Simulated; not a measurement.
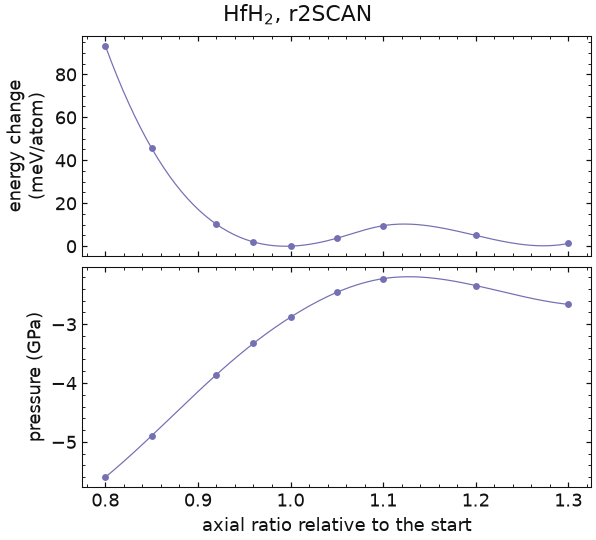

Plotted: energy change and pressure against relative axial ratio for HfH₂, space group I4/mmm (No. 139).

Structure:
```
CELL_PARAMETERS angstrom
-1.73900 1.73900 2.18050
1.73900 -1.73900 2.18050
1.73900 1.73900 -2.18050
ATOMIC_POSITIONS crystal
Hf 0.00000 0.00000 0.00000
H 0.75000 0.25000 0.50000
H 0.25000 0.75000 0.50000
```

Method: deformation of a crystal at fixed volume, lengths along the axis scaled against those across it, fractional coordinates fixed, by plane-wave density functional theory with PAW datasets, free energies less that of the undisturbed cell, pressure positive in compression; scalar-relativistic. Level: r2SCAN, no spin polarisation.

- wave cutoff: 500 eV
- k mesh: 22×22×22
- occupations: Gaussian
- smearing width: 0.15 eV
- k shift: (0, 0, 0) (mesh steps)
- start: as given
- path: tetragonal
- axis direction: (0, 0, 1) (Cartesian unit vector)

Question: Where does the curve of the energy change have its lowest point?

Answer: The lowest computed point is at relative axial ratio 1.00 (0.00 meV/atom); the curve passes over a maximum at 1.10 (9.52 meV/atom) and turns down again towards the edge of the range.

Question: Read off the course of the pressure.

Answer: It goes from −5.601 GPa at relative axial ratio 0.80 to −2.663 GPa at 1.30, not monotonically, with a high of −2.226 GPa at 1.10.

Limits of the calculation: reference crystal is not relaxed; the atomic fractions, and in a volume scan the shape, are frozen while scaling, which makes layered, chain and framework solids too stiff.

Timing: 9 of the runs behind this (r2SCAN single point; inputs of 3 atoms) took 35 to 48 s of wall time each (median 40 s), on one thread of Arm Neoverse V2. Launch command: `dft run input.yaml --threads 1 --pin off --max-ram 2560MiB --backend cpu --events-out ev --progress --plain --runs-dir out`. The hosts were shared with other jobs. The program was a development build.
